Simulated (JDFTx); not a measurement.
**A series of single points on Tl**

System: Tl (P6₃/mmc, 2 atoms in the cell).
Method: Kohn-Sham DFT of a periodic cell, PBE, PseudoDojo-SR-PBE-0.4.1-standard, no spin polarisation (JDFTx 1.7.0 (patched build)).

The 7 runs differ only in the geometry, by an even scaling of the cell at fixed fractional positions. The structure derives from an entry of the Crystallography Open Database.

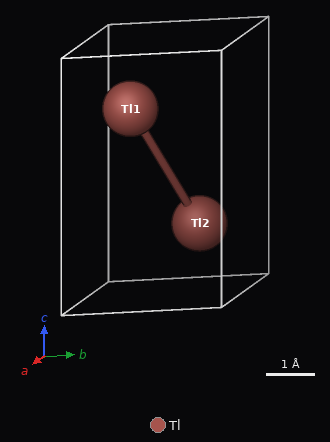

Figure 1. The structure of run 4 (ball-and-stick view of the cell of the calculation, seen slightly off an axis; atoms are numbered from 1 in the order of the input).

## Input of run 4
```
lattice \
    6.5308934867    -3.2654467434     0.0000000000 \
    0.0000000000     5.6559196689     0.0000000000 \
    0.0000000000     0.0000000000    10.4407368386
coords-type Lattice
ion Tl     0.6666666667     0.3333333333     0.7500000000 1
ion Tl     0.3333333333     0.6666666667     0.2500000000 1

ion-species pseudo/Tl.upf
elec-cutoff 31 248
elec-ex-corr gga-PBE
kpoint-folding 9 9 5
elec-smearing Fermi 0.0018374661
elec-n-bands 19
electronic-SCF nIterations 100 energyDiffThreshold 1e-09
electronic-minimize nIterations 30 energyDiffThreshold 1e-7
forces-output-coords Cartesian

dump-name run.$VAR
dump End Ecomponents EigStats BandEigs Kpoints Forces Stress
```

Command:
```bash
jdftx -c 1 -i Tl.in -o Tl.out
```

Run 3 differs from it as follows:
```diff
-    6.5308934867    -3.2654467434     0.0000000000 \
-    0.0000000000     5.6559196689     0.0000000000 \
-    0.0000000000     0.0000000000    10.4407368386
+    6.4870606660    -3.2435303330     0.0000000000 \
+    0.0000000000     5.6179593328     0.0000000000 \
+    0.0000000000     0.0000000000    10.3706626679
```

## Results, with one run withheld

| run | volume per atom (Å³) | free energy per atom, from the lowest run given (meV) | pressure (GPa) |
| --- | --- | --- | --- |
| 1 | 26.860 | 75.15 | 6.47 |
| 2 | 27.432 | 54.14 | 5.30 |
| 3 | 28.003 | ? | ? |
| 4 | 28.575 | 23.46 | 3.34 |
| 5 | 29.146 | 12.97 | 2.52 |
| 6 | 29.718 | 5.26 | 1.79 |
| 7 | 30.289 | 0.00 | 1.14 |

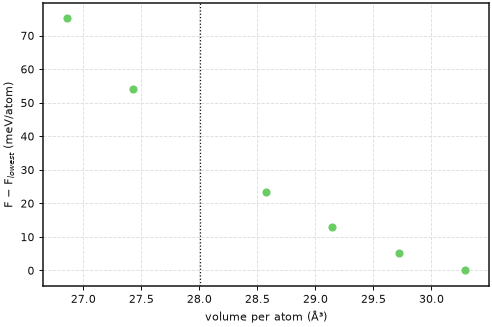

Figure 2. Free energy per atom of the runs given; the dotted line marks run 3.

Fit the runs given and predict run 3.

A cubic polynomial in V^(−2/3) (the Birch–Murnaghan form), fitted to the 6 runs given, misses them by at most 0.01 meV per atom. With x = V^(−2/3) − 0.10686 Å⁻², it reads F = 22.381 + 8228.3 x + 6.6265e+05 x² + 3.7122e+06 x³ (meV per atom). At run 3 it gives 37.07 meV per atom, and the run itself gives 37.05. The slope of the fit gives a pressure −dF/dV of 4.28 GPa there, and the run prints 4.26 GPa. The fit has no minimum inside this range.

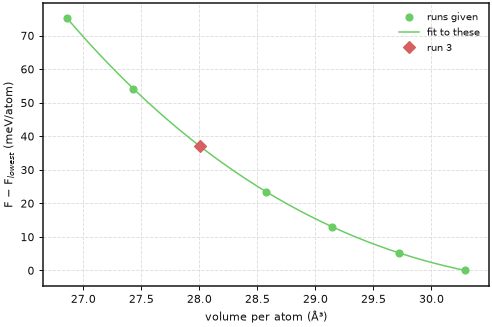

Figure 3. The fit and the withheld run.

## Some lines of the output (run 3)
```
[...]
unit cell volume = 377.949
     Etot =     -101.4741699137667439
        F =     -101.4747048794241380
	HOMO-LUMO gap: +0.001652
	Optical gap  : +0.029098 at state 29 ( [ +0.222222 +0.222222 +0.400000 ] spin 0 )
```

Notes: Spin–orbit coupling is left out, which matters for Tl.

Cost: 7 timed runs behind this (PBE equation of state; inputs of 2 atoms) took 80 to 83 s of wall time each (median 82 s), on one thread of Arm Neoverse V1. The hosts were shared with other jobs, which can slow a run.
